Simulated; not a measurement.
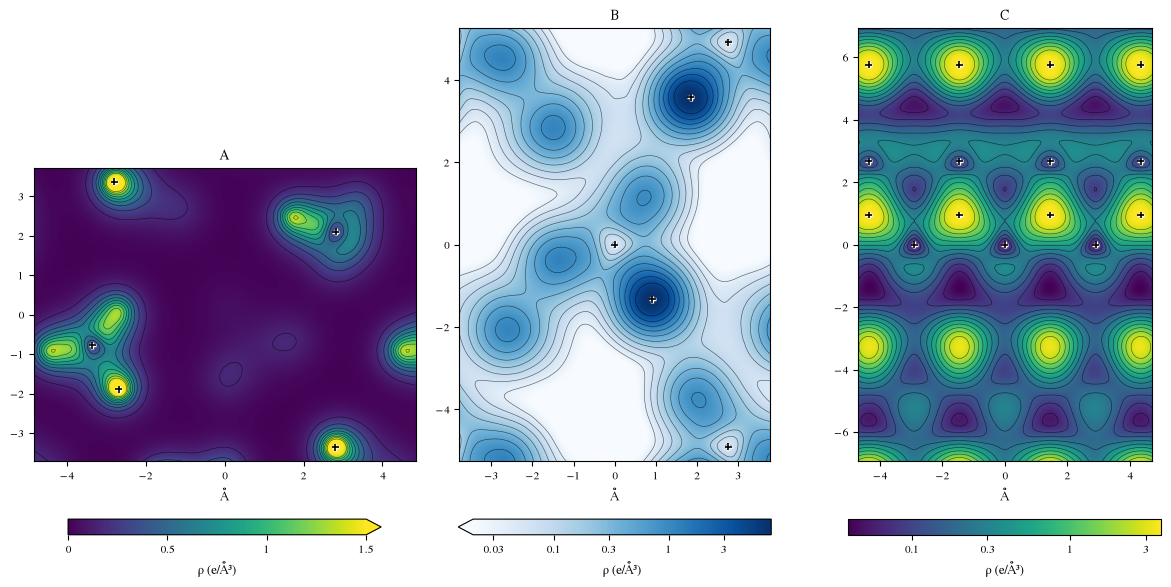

The valence charge density (pseudo) of 3 systems, each on a plane through atoms (crosses mark nuclei in the plane).

Level of theory: DFT, PBE, plane-wave PAW, default files, scalar-relativistic.

System 1: SiO2, the (101) plane of the conventional cell. Space group P-4n2; a cell that goes back to a database of computed crystals (as listed there, or changed since), not necessarily the ambient phase; not relaxed (largest force 0.4 eV/Å); computed pressure about 5 GPa in this cell.

```yaml
crystal:
  lattice:
    - [6.85758, 0.00000, 0.00000]
    - [0.00000, 6.85758, 0.00000]
    - [0.00000, 0.00000, 7.03307]
  atoms:
    - { symbol: Si, position: [0.20582, 0.45101, 0.94918] }
    - { symbol: Si, position: [0.04899, 0.29418, 0.55082] }
    - { symbol: Si, position: [0.95101, 0.70582, 0.55082] }
    - { symbol: Si, position: [0.45101, 0.79418, 0.05082] }
    - { symbol: Si, position: [0.79418, 0.54899, 0.94918] }
    - { symbol: Si, position: [0.70582, 0.04899, 0.44918] }
    - { symbol: Si, position: [0.29418, 0.95101, 0.44918] }
    - { symbol: Si, position: [0.54899, 0.20582, 0.05082] }
    - { symbol: O, position: [0.15694, 0.81802, 0.58324] }
    - { symbol: O, position: [0.34306, 0.31802, 0.08324] }
    - { symbol: O, position: [0.65694, 0.68198, 0.08324] }
    - { symbol: O, position: [0.00000, 0.50000, 0.05028] }
    - { symbol: O, position: [0.16079, 0.33921, 0.75000] }
    - { symbol: O, position: [0.50000, 0.00000, 0.94972] }
    - { symbol: O, position: [0.68198, 0.34306, 0.91676] }
    - { symbol: O, position: [0.31802, 0.65694, 0.91676] }
    - { symbol: O, position: [0.00000, 0.50000, 0.44972] }
    - { symbol: O, position: [0.84306, 0.18198, 0.58324] }
    - { symbol: O, position: [0.50000, 0.00000, 0.55028] }
    - { symbol: O, position: [0.18198, 0.15694, 0.41676] }
    - { symbol: O, position: [0.81802, 0.84306, 0.41676] }
    - { symbol: O, position: [0.66079, 0.16079, 0.25000] }
    - { symbol: O, position: [0.33921, 0.83921, 0.25000] }
    - { symbol: O, position: [0.83921, 0.66079, 0.75000] }
```

System 2: Si3N4, the (110) plane of the conventional cell. Space group P6₃/m; computed pressure about 6 GPa in this cell.

```yaml
crystal:
  lattice:
    - [7.60440, 0.00000, 0.00000]
    - [-3.80220, 6.58560, 0.00000]
    - [0.00000, 0.00000, 2.90630]
  atoms:
    - { symbol: Si, position: [0.76798, 0.17409, 0.25000] }
    - { symbol: Si, position: [0.59389, 0.76798, 0.75000] }
    - { symbol: Si, position: [0.82591, 0.59389, 0.25000] }
    - { symbol: Si, position: [0.23202, 0.82591, 0.75000] }
    - { symbol: Si, position: [0.40611, 0.23202, 0.25000] }
    - { symbol: Si, position: [0.17409, 0.40611, 0.75000] }
    - { symbol: N, position: [0.02997, 0.32988, 0.25000] }
    - { symbol: N, position: [0.70009, 0.02997, 0.75000] }
    - { symbol: N, position: [0.67012, 0.70009, 0.25000] }
    - { symbol: N, position: [0.97003, 0.67012, 0.75000] }
    - { symbol: N, position: [0.29991, 0.97003, 0.25000] }
    - { symbol: N, position: [0.32988, 0.29991, 0.75000] }
    - { symbol: N, position: [0.66667, 0.33333, 0.25000] }
    - { symbol: N, position: [0.33333, 0.66667, 0.75000] }
```

System 3: BH3, the (111) plane of the conventional cell. Space group P2₁/c; a cell that goes back to a database of computed crystals (as listed there, or changed since), not necessarily the ambient phase.

```xyz
16
Lattice="4.2906 0.0000 0.0000 0.0000 6.1891 0.0000 -2.7670 0.0000 5.5408" Properties=species:S:1:pos:R:3 pbc="T T T"
B     2.6959    2.8234    1.9691
B     0.2112    5.9179    0.8013
B    -1.1723    3.3657    3.5717
B     1.3124    0.2711    4.7395
H     1.7216    2.1589    1.8211
H     1.1855    5.2534    0.9492
H    -0.1980    4.0302    3.7196
H     0.3381    0.9357    4.5915
H     3.3891    3.1240    1.0507
H    -0.4820    0.0295    1.7197
H    -1.8655    3.0651    4.4901
H     2.0056    6.1596    3.8211
H    -0.8445    2.2814    2.9036
H     0.9847    5.3759    5.4075
H     2.3682    3.9077    2.6371
H     0.5389    0.8132    0.1333
```

**Which map belongs to which system?**

Panel A is system 3, BH3: the plane holds B and H. B–H (1.32 Å): the density is about 0.87 e/Å³ at the midpoint. Panel B is system 1, SiO2: the plane holds Si and O. Si–O (1.61 Å): the density is about 1.3 e/Å³ at the midpoint. Panel C is system 2, Si3N4: the plane holds Si and N. Si–N (1.74 Å): ρ is about 1.1 e/Å³ halfway.

Time and hardware: 3 timed runs behind this (inputs of 14 to 24 atoms) took 15 to 46 s of wall time each, on one thread of Arm Neoverse V2. Launch command of the longest: `dft run input.yaml --threads 1 --pin off --max-ram 2560MiB --backend cpu --events-out ev --progress --plain --runs-dir out`. The hosts were shared, so the times are rough. The program was a development build.
